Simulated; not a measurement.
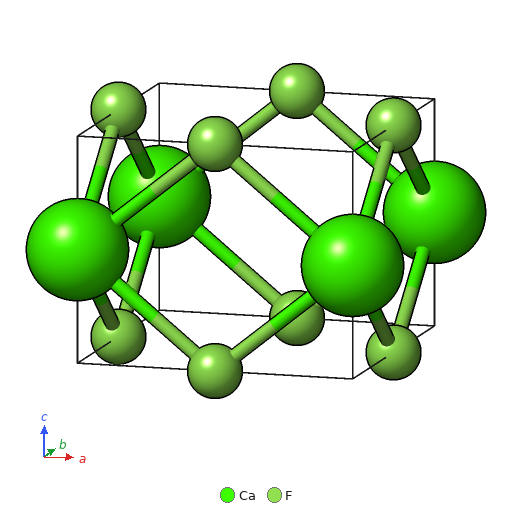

System: CaF₂, space group P4/mmm (No. 123). The picture shows the cell.

Structure:
```yaml
crystal:
  lattice:
    - [3.74957, 0.00000, 0.00000]
    - [0.00000, 3.74957, 0.00000]
    - [0.00000, 0.00000, 3.02289]
  atoms:
    - { symbol: Ca, position: [0.00000, 0.00000, 0.50000] }
    - { symbol: F, position: [0.00000, 0.50000, 0.00000] }
    - { symbol: F, position: [0.50000, 0.00000, 0.00000] }
```

Method: one atom of a crystal moved over a plane, all else fixed, by plane-wave density functional theory with PAW datasets, free energies less that of the undisturbed cell. Level: LDA, no spin polarisation.

- wave cutoff: 420 eV
- k mesh: 6×6×8
- occupations: Gaussian
- smearing width: 0.05 eV
- k shift: (0, 0, 0) (mesh steps)
- start: as given
- moved atom: 2
- direction 1: (1, 0, 0) (Cartesian unit vector)
- direction 2: (0, 1, 0) (Cartesian unit vector)

What does the calculation give for the map of the energy change over displacement d2 and displacement d1? The grid: displacement d2 −0.45, −0.225, 0, 0.225, 0.45 Å; displacement d1 −0.45, −0.225, 0, 0.225, 0.45 Å.

At the origin the energy is lower than all eight neighbouring grid points, so a minimum lies at or close to the given structure. The energy change is least, 0.0000 eV/cell, at displacement d2 of 0 Å and displacement d1 of 0 Å, and largest, 0.9804 eV/cell, at displacement d2 of −0.45 Å and displacement d1 of −0.45 Å (and at equivalent points).

Energy change (eV/cell); rows displacement d1 (Å), columns displacement d2 (Å):
```csv
,-0.45,-0.225,0,0.225,0.45
-0.45,0.9804,0.5175,0.3893,0.5175,0.9804
-0.225,0.5805,0.1976,0.0953,0.1976,0.5805
0,0.4600,0.0960,0.0000,0.0960,0.4600
0.225,0.5805,0.1976,0.0953,0.1976,0.5805
0.45,0.9804,0.5175,0.3893,0.5175,0.9804
```

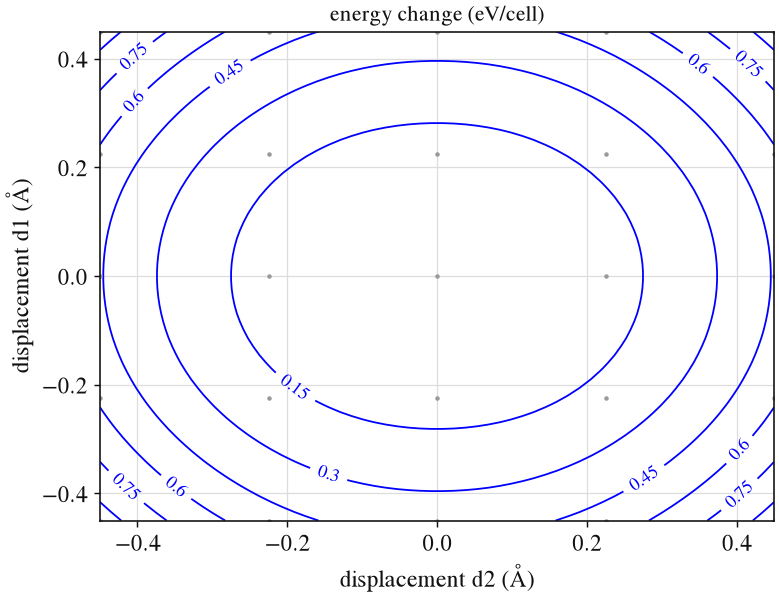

Note: reference crystal is not relaxed.

Timing: 9 of the runs behind this (LDA single point; inputs of 3 atoms) needed 4.3 to 30 s of wall time each (median 20 s), on one thread of AMD EPYC (Zen 3) or Intel Xeon at 2.5 GHz (Skylake/Cascade Lake). Launch command: `dft run input.yaml --threads 1 --pin off --max-ram 2560MiB --backend cpu --events-out ev --progress --plain --runs-dir out`. The hosts were shared, and the program was a development build.
